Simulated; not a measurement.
NaH: several calculations on one system

**1. Vibrations**

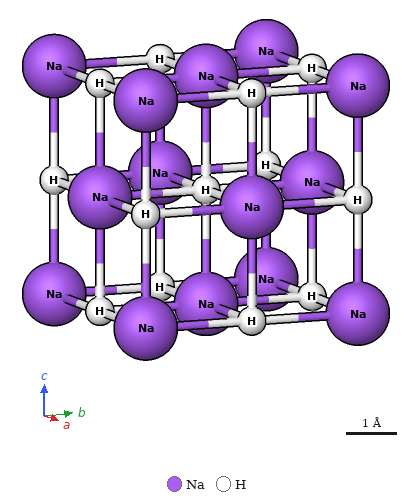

Phonons of a crystal of NaH relaxed at 1 GPa, space group Fm-3m (No. 225), at the zone centre. Style: ball-and-stick. Shown: the conventional cell (4 times the calculation's cell), slightly off an axis. Lengths and directions refer to the drawn axes.

These are results of DFT LDA, scalar-relativistic, plane waves, PAW, not measurements.

Input file:
```yaml
crystal:
  lattice:
    - [0.0, 2.3184944329, 2.3184944329]
    - [2.3184944329, 0.0, 2.3184944329]
    - [2.3184944329, 2.3184944329, 0.0]
  atoms:
    - { symbol: Na, position: [0.0, 0.0, 0.0] }
    - { symbol: H, position: [0.5, 0.5, 0.5] }
basis:
  ecutwfc: 420
kpoints:
  mp_grid: { grid: [8, 8, 8] }
hamiltonian:
  xc: lda
scf:
  occupations: { method: fixed }
output:
  eigenvalues: true
phonons:
  method: dfpt
  dielectric: true
  rigid_motions: translations
  eigenvectors: true
```

Launched with:
```bash
dft run input.yaml --threads 1 --pin off --max-ram 1228MiB --backend cpu --events-out ev --progress --plain --runs-dir out
```

Frequencies are those without the non-analytic (LO–TO) term.

Which optical modes does it have, at what frequencies, and is it stable there?

Answer. The calculation's cell holds 2 atoms, so there are 3 optical modes, in 1 level. The optical modes span T₁u. No level is unstable.

| level | symmetry | frequency (cm⁻¹) | activity |
| --- | --- | --- | --- |
| 1 | T₁u | 597 | infrared-active |

The modes drawn as arrows (one member of each degenerate set):

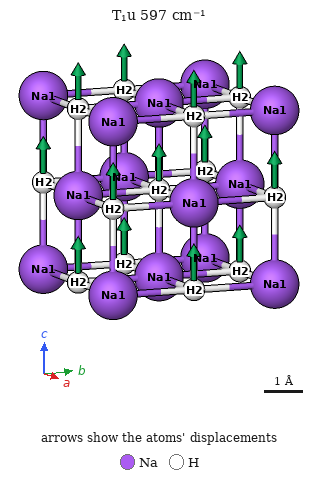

**2. Vibrations**

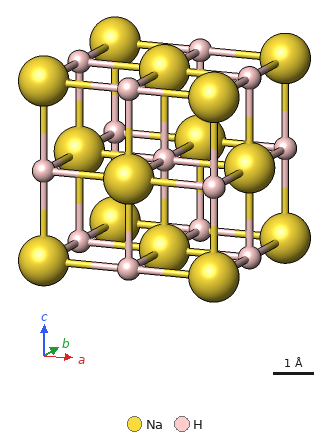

Normal modes of crystalline NaH relaxed at 2 GPa, space group Fm-3m (No. 225), at the zone centre. Style: ball-and-stick. Shown: the conventional cell (4 times the calculation's cell), slightly off an axis. Lengths and directions refer to the drawn axes.

Computed with an electronic-structure code, DFT PBEsol, scalar-relativistic, plane waves, PAW.

The input:
```yaml
crystal:
  lattice:
    - [0.0, 2.3384429473, 2.3384429473]
    - [2.3384429473, 0.0, 2.3384429473]
    - [2.3384429473, 2.3384429473, 0.0]
  atoms:
    - { symbol: Na, position: [0.0, 0.0, 0.0] }
    - { symbol: H, position: [0.5, 0.5, 0.5] }
basis:
  ecutwfc: 420
kpoints:
  mp_grid: { grid: [8, 8, 8] }
hamiltonian:
  xc: pbesol
scf:
  occupations: { method: fixed }
output:
  eigenvalues: true
phonons:
  method: dfpt
  dielectric: true
  rigid_motions: translations
  eigenvectors: true
```

Launched with:
```bash
dft run input.yaml --threads 1 --pin off --max-ram 1228MiB --backend cpu --events-out ev --progress --plain --runs-dir out
```

Frequencies are those without the non-analytic (LO–TO) term.

List the optical modes.

Answer. The calculation's cell holds 2 atoms, so there are 3 optical modes, in 1 level. The optical modes span T₁u. No level is unstable.

```
level  symmetry  frequency (cm⁻¹)         activity
    1       T₁u               592  infrared-active
```

The modes drawn as arrows (one member of each degenerate set):

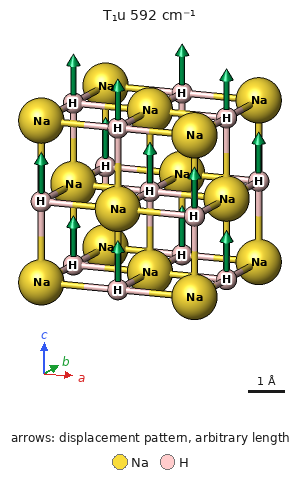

**3. One mode**

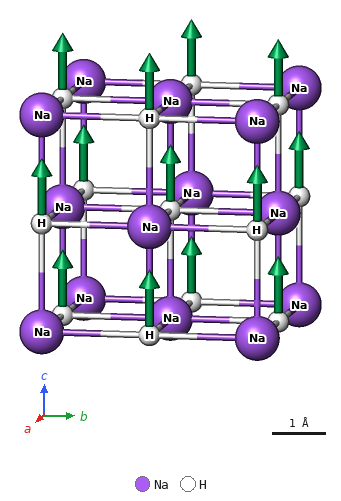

One vibrational mode of crystalline NaH relaxed at 20 GPa at the zone centre. The green arrows are the displacements of the atoms (eigenvector over the root of the mass), of arbitrary overall length and sign. Style: ball-and-stick. Shown: the conventional cell (4 times the calculation's cell), slightly off an axis. Lengths and directions refer to the drawn axes.

These are results of DFT LDA, scalar-relativistic, plane waves, PAW, not measurements. Settings: plane-wave cutoff 420 eV; k-point mesh 10 × 10 × 10; occupations fixed; target pressure 20 GPa; no spin polarisation.

Frequencies are those without the non-analytic (LO–TO) term.

### Describe the mode and give its frequency.

This is the T₁u mode (triply degenerate; one member of the set is drawn) at 120.5 meV, the only optical level, infrared-active by symmetry. The Na atoms hardly move; the H sublattice moves as a whole against them, along c; it stretches the shortest H–Na bonds (2.08 Å); the kinetic energy is shared as H 96 %, Na 4 %. Its infrared intensity is 48 (D/Å)²/amu for the set. The value is the transverse one; the longitudinal partner lies at 1232 cm⁻¹.

Wall time of the runs: LDA phonon run (2 runs), 11 to 20 s each; PBEsol phonon run, 23 s. They ran on one thread of Arm Neoverse N1. The times give a sense of scale, and aren't a controlled comparison. The hosts were shared, and the program was a development build.
